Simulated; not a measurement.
## AlGa2N3: geometry relaxation (part 2 of 2)

Continued. System: AlGa2N3 (P3m1, 6 atoms in the cell). Method: DFT r2SCAN, scalar-relativistic, plane waves, PAW, no spin polarisation; cutoff 500 eV, 12×12×4 k-mesh, Gaussian smearing of 0.02 eV. The structure derives from a Materials Project entry. It belongs to a series of runs on one base structure; here: superlattice of 1 and 2 planes along [1 1 1].

Geometry of the input (Å; fractional positions):
```
3.1503  0.0000  0.0000
-1.5751  2.7282  0.0000
0.0000  0.0000  7.7166
Al 0.0000  0.0000  0.0000
N  0.0000  0.0000  0.2500
Ga 0.3333  0.6667  0.3333
N  0.3333  0.6667  0.5833
Ga 0.6667  0.3333  0.6667
N  0.6667  0.3333  0.9167
```

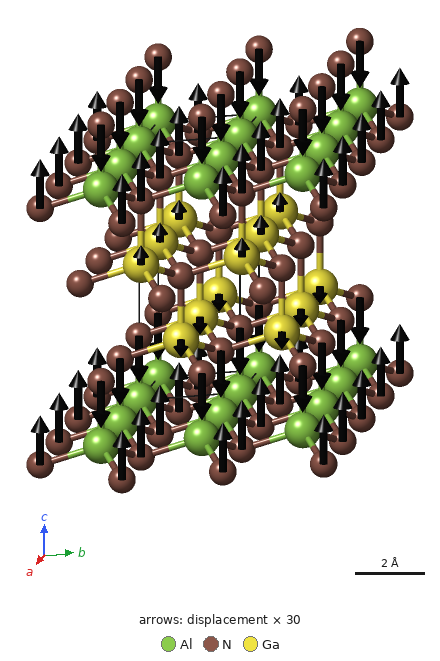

Figure 1. The starting structure with the displacements as black arrows, magnified 30 times (ball-and-stick view of the cell of the calculation, repeated 3 × 2 × 1, with bonded neighbours outside it, seen slightly off an axis). After 4 geometry steps the energy has fallen by 49.5 meV per cell of the calculation. The largest force component goes from 1.1 to 0.0017 eV/Å. The pressure goes from 0.32 to 0.00 GPa. N6 moves most relative to the cell: 0.050 Å. Largest moves by element: N 0.050 Å, Ga 0.020 Å, Al 0.002 Å. The drawn cell changes at constant volume: a = b stay at 3.150 Å, c 7.717 → 7.718 Å (0.0 %). Distances before and after: Al1–N2 1.929 → 1.885 Å, Ga5–N6 1.929 → 1.960 Å, Al1–N6 1.929 → 1.913 Å, Ga3–N4 1.929 → 1.945 Å. The space group stays P3m1 (No. 156). A last SCF at the same geometry on a re-selected plane-wave basis shifts the energy by next to nothing (0.0 meV per cell of the calculation). (Atoms are counted from 1 in the order of the input.)

```
basis re-selected at this cell: Δ(F+E_penalty+E_count) = -2.375e-5 eV, ΔP = -0.000 GPa vs the last step (what re-selecting the basis moved, of the pressure what is left beyond the Pulay correction that the steps carried, after the strain that the cell walked since its last selection, with what the two solves' SCF thresholds leave and, on support functions, any second-order correction that the steps lacked; it is no measure of the basis error at this ecutwfc). This SCF's stress stands 8.88e-3 GPa from its target on what of the cell is left free (relax.cell.stress_tol is 5.00e-2 GPa) and its largest allowed force component is 1.66e-3 eV/Å (relax.f_tol is 1.00e-2 eV/Å): within both
SCF converged after 4 iterations
Free energy (F): -9281.157117 eV
Harris-Foulkes:  -9281.157117 eV  (|F-HF|=5.46e-12)
Internal energy: -9281.157117 eV  (E = F + TS)
E sigma→0 (E₀):  -9281.157117 eV
Fermi energy:    10.146505 eV
--- Per-component energies (eV) ---
  E_band       = -29.185332
  E_kinetic    = 654.528608
  E_local      = -4891.270170  (includes V_loc(G=0)·N_el)
  E_nonlocal   = 1006.918465
  E_hartree    = 2256.256228
  E_xc         = -342.415460
  E_vxc        = -406.481798  (∫ρ·V_xc dr)
  E_paw        = -4876.680461  (= ΣΔE_a)
  E_vpaw       = -927.501830  (= ΣTr[D̂ρ^β])
  E_aug_tail   = -0.000050  (compensation charges beyond the density's cutoff)
  E_vtau       = 22.109049  (kinetic-family band-sum trace: ∫τ·v_τ [+ j·A + Jᵃ·Aᵃ] dr)
  E_ewald      = -3087.039335
  E_core_change = -1.454942  (= ΣΔE_core)
  E_smearing   = -0.000000  (= −TS)
  E_closure    = 0.000000  (closes the sum)
  Σ components = -9281.157117   (vs F -9281.157117, Δ=0.00e0)
--- Forces (eV/Å), atoms counted from 1 ---
  atom   1  Al     0.00000000     0.00000000    -0.00134412
  atom   2  N     -0.00000000    -0.00000000     0.00157124
  atom   3  Ga     0.00000000     0.00000000    -0.00165373
  atom   4  N     -0.00000000    -0.00000000     0.00116226
  atom   5  Ga     0.00000000     0.00000000    -0.00116280
  atom   6  N     -0.00000000    -0.00000000     0.00144932
  max |Σ_I F_I| component: 2.22e-5 eV/Å
--- Stress (GPa, compression-positive) ---
       -0.004873       0.000000       0.000000
        0.000000      -0.004873      -0.000000
        0.000000      -0.000000       0.008877
  P = ⅓ Tr σ = -0.0003 GPa (-0.003 kbar)
--- Band table (eV; the first three rows and the last of 69) ---
  k-point 0: bands = ["-7.8800", "-7.1381", "-6.6262", "-5.0072", "-5.0072", "-4.9219", "-4.9219", "-4.7097", "-4.6942", "-4.6942", "-4.6260", "-4.6260", "-4.2388", "3.0320", "3.7438", "7.5877", "7.5877", "8.1757", "8.1757", "8.5973", "8.7426", "8.7426", "11.5503", "14.1768", "15.0111", "18.3073", "18.7584", "20.0304"]
  k-point 1: bands = ["-7.8036", "-7.2745", "-6.5938", "-5.0072", "-5.0072", "-4.9218", "-4.9218", "-4.8194", "-4.6942", "-4.6942", "-4.6261", "-4.6261", "-4.0353", "2.2327", "4.8716", "7.5717", "7.5717", "7.9047", "8.2272", "8.2272", "8.7044", "8.7044", "12.1095", "13.8934", "15.0040", "18.3341", "18.9066", "19.9619"]
  k-point 2: bands = ["-7.6622", "-7.4667", "-6.5700", "-5.0072", "-5.0072", "-4.9218", "-4.9218", "-4.8871", "-4.6941", "-4.6941", "-4.6262", "-4.6262", "-3.8706", "1.8121", "6.0779", "6.8243", "7.5572", "7.5572", "8.2860", "8.2860", "8.6574", "8.6574", "12.8993", "13.3058", "14.9973", "18.3541", "19.1709", "19.8880"]
  k-point 68: bands = ["-6.8480", "-6.5912", "-5.8325", "-4.9078", "-4.8206", "-4.8151", "-4.7347", "-4.7024", "-4.6625", "-4.6610", "-4.1764", "-3.1647", "-3.0408", "2.6609", "2.7247", "3.4572", "4.9346", "5.0028", "5.3248", "6.3296", "6.4211", "6.4375", "15.4845", "15.6270", "15.9298", "17.1638", "17.2017", "18.7174"]
--- Relaxed structure (5 steps of the walk, 5 accepted, 1 SCFs on fresh bases) ---
  F+E_penalty+E_count = -9281.15711723 eV   max|allowed force component| = 1.657e-3 eV/Å   (the final SCF, on the basis selected at the relaxed cell)
  cell:  # Å, volume = 66.3418 Å³
    - [3.1504392091274633, -2.8868903302274908e-11, 1.9985290715473303e-34]
    - [-1.5752196045387303, 2.7283603881973737, -6.503801152202911e-33]
    - [4.895376459720196e-34, -1.8112892900964724e-32, 7.7181676089475655]
  atoms:
    - { symbol: Al, position: [-3.889162956288051e-34, -4.314002137882555e-34, -0.00026359109325361477] }
    - { symbol: N, position: [3.2477951964197236e-34, 7.922076653161306e-34, 0.2439063079886629] }
    - { symbol: Ga, position: [0.3333333333333333, 0.6666666666666665, 0.33104724810715247] }
    - { symbol: N, position: [0.3333333333333333, 0.6666666666666665, 0.5830158192090785] }
    - { symbol: Ga, position: [0.6666666666666667, 0.33333333333333337, 0.6692010428786037] }
    - { symbol: N, position: [0.6666666666666667, 0.33333333333333337, 0.9230931729097565] }
--- Löwdin populations: 6 sites ---
  site symbol       q [e]
     0     Al      1.8570
     1      N      5.8491
     2     Ga     12.1943
     3      N      5.7714
     4     Ga     12.2043
     5      N      5.9792
  spilling = 0.003291 (of n_electrons = 44.000000)
```

File populations.tsv:
```
# site	symbol	l	j	q
# orbitals = lowdin
# n_electrons = 44.000000
# spilling = 0.003291
0	Al	0_3S	-	0.552761
0	Al	1_3P	-	1.304218
1	N	0_2S	-	1.409174
1	N	1_2P	-	4.439882
2	Ga	0_4S	-	0.791158
2	Ga	1_4P	-	1.424450
2	Ga	2_3D	-	9.978646
3	N	0_2S	-	1.409424
3	N	1_2P	-	4.361994
4	Ga	0_4S	-	0.794212
4	Ga	1_4P	-	1.431415
4	Ga	2_3D	-	9.978714
5	N	0_2S	-	1.414139
5	N	1_2P	-	4.565013
```

Trajectory as extended XYZ (Å, eV, eV/Å), 6 frames, from step=1 to step=6:
```
6
Lattice="3.1503 0.0000 0.0000 -1.5751 2.7282 0.0000 0.0000 0.0000 7.7166" Properties=species:S:1:pos:R:3:forces:R:3 step=1 energy=-9281.10763 pressure_GPa=0.32
Al    0.0000    0.0000    0.0000    0.0000   0.0000  -0.0796
N     0.0000    0.0000    1.9291    0.0000   0.0000  -0.9781
Ga    0.0000    1.8188    2.5722    0.0000   0.0000   0.0433
N     0.0000    1.8188    4.5013    0.0000   0.0000  -0.0519
Ga    1.5751    0.9094    5.1444    0.0000   0.0000   0.0038
N     1.5751    0.9094    7.0735    0.0000   0.0000   1.0624
6
Lattice="3.1522 0.0000 0.0000 -1.5761 2.7299 0.0000 0.0000 0.0000 7.7144" Properties=species:S:1:pos:R:3:forces:R:3 step=2 energy=-9281.15049 pressure_GPa=-0.10
Al    0.0000    0.0000   -0.0093    0.0000   0.0000   0.2117
N     0.0000    0.0000    1.8968    0.0000   0.0000  -0.4050
Ga    0.0000    1.8199    2.5596    0.0000   0.0000   0.0048
N     0.0000    1.8199    4.4998    0.0000   0.0000   0.0387
Ga    1.5761    0.9100    5.1625    0.0000   0.0000  -0.1884
N     1.5761    0.9100    7.1052    0.0000   0.0000   0.3384
6
Lattice="3.1498 0.0000 0.0000 -1.5749 2.7278 0.0000 0.0000 0.0000 7.7213" Properties=species:S:1:pos:R:3:forces:R:3 step=3 energy=-9281.15705 pressure_GPa=-0.01
Al    0.0000    0.0000   -0.0019    0.0000   0.0000   0.0043
N     0.0000    0.0000    1.8828    0.0000   0.0000  -0.0036
Ga    0.0000    1.8186    2.5557    0.0000   0.0000   0.0119
N     0.0000    1.8186    4.5008    0.0000   0.0000   0.0187
Ga    1.5749    0.9093    5.1685    0.0000   0.0000  -0.0352
N     1.5749    0.9093    7.1275    0.0000   0.0000   0.0037
6
Lattice="3.1506 0.0000 0.0000 -1.5753 2.7285 0.0000 0.0000 0.0000 7.7174" Properties=species:S:1:pos:R:3:forces:R:3 step=4 energy=-9281.15709 pressure_GPa=-0.00
Al    0.0000    0.0000   -0.0021    0.0000   0.0000  -0.0020
N     0.0000    0.0000    1.8823    0.0000   0.0000   0.0040
Ga    0.0000    1.8190    2.5548    0.0000   0.0000  -0.0045
N     0.0000    1.8190    4.4993    0.0000   0.0000   0.0033
Ga    1.5753    0.9095    5.1645    0.0000   0.0000  -0.0024
N     1.5753    0.9095    7.1239    0.0000   0.0000   0.0017
6
Lattice="3.1504 0.0000 0.0000 -1.5752 2.7284 0.0000 0.0000 0.0000 7.7182" Properties=species:S:1:pos:R:3:forces:R:3 step=5 energy=-9281.15709 pressure_GPa=0.00
Al    0.0000    0.0000   -0.0020    0.0000   0.0000  -0.0013
N     0.0000    0.0000    1.8825    0.0000   0.0000   0.0016
Ga    0.0000    1.8189    2.5551    0.0000   0.0000  -0.0017
N     0.0000    1.8189    4.4998    0.0000   0.0000   0.0012
Ga    1.5752    0.9095    5.1650    0.0000   0.0000  -0.0012
N     1.5752    0.9095    7.1246    0.0000   0.0000   0.0014
6
Lattice="3.1504 0.0000 0.0000 -1.5752 2.7284 0.0000 0.0000 0.0000 7.7182" Properties=species:S:1:pos:R:3:forces:R:3 step=6 energy=-9281.15712 pressure_GPa=-0.00
Al    0.0000    0.0000   -0.0020    0.0000   0.0000  -0.0013
N     0.0000    0.0000    1.8825    0.0000   0.0000   0.0016
Ga    0.0000    1.8189    2.5551    0.0000   0.0000  -0.0017
N     0.0000    1.8189    4.4998    0.0000   0.0000   0.0012
Ga    1.5752    0.9095    5.1650    0.0000   0.0000  -0.0012
N     1.5752    0.9095    7.1246    0.0000   0.0000   0.0014
```

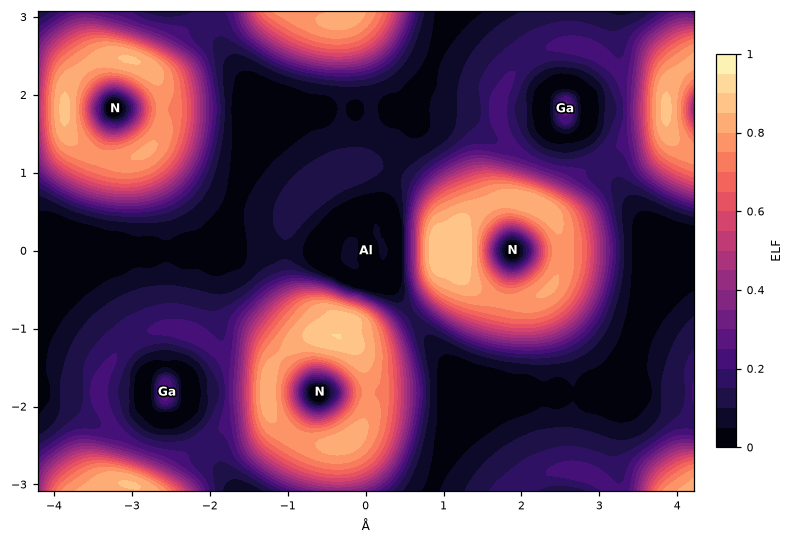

Figure 2. ELF on the (110) plane of the conventional cell. Ga–N (1.94 Å): the ELF is about 0.50 at the midpoint. The plotted fields are those of the smooth pseudo-waves, so they aren't physical inside the PAW spheres.

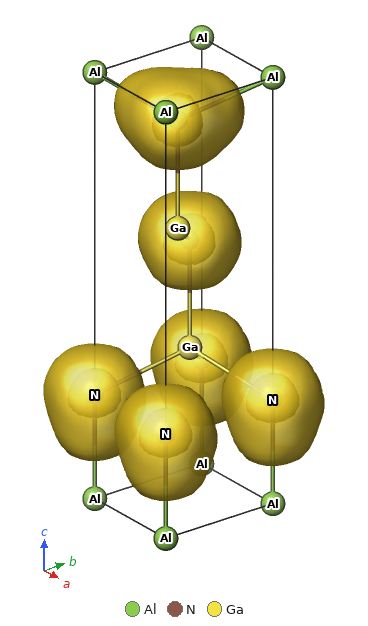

Figure 3. Isosurface of the electron localisation function at 0.7 (yellow), seen slightly off an axis. Core shells and regions of very low density are left out. Sticks mark near contacts. The outline is the cell set on symmetry axes. Ga–N (1.94 Å): the ELF is about 0.50 at the midpoint.

Summary:

```json
{"quantity": "outcome", "value": "converged"}
{"quantity": "space group (tolerance 0.01 Å)", "value": "P3m1 (156)"}
{"quantity": "electrons treated", "value": "44"}
{"quantity": "free energy", "value": "−9281.1571 eV"}
{"quantity": "Fermi energy", "value": "10.147 eV"}
{"quantity": "gap on the k-point mesh", "value": "2.81 eV"}
{"quantity": "pressure", "value": "0.00 GPa"}
{"quantity": "final volume", "value": "66.34 Å³"}
{"quantity": "largest force (length of the vector) at the end", "value": "0.002 eV/Å"}
{"quantity": "final cell", "value": "a = 3.150 Å, b = 3.150 Å, c = 7.718 Å, α = 90.00°, β = 90.00°, γ = 120.00°"}
{"quantity": "wall time", "value": "38 s (CPU time 74 s)"}
{"quantity": "peak memory", "value": "0.64 GiB"}
```

Hardware: 2 threads of Intel Xeon Gold 6455B (Sapphire Rapids). The host was shared, and the program was a development build.
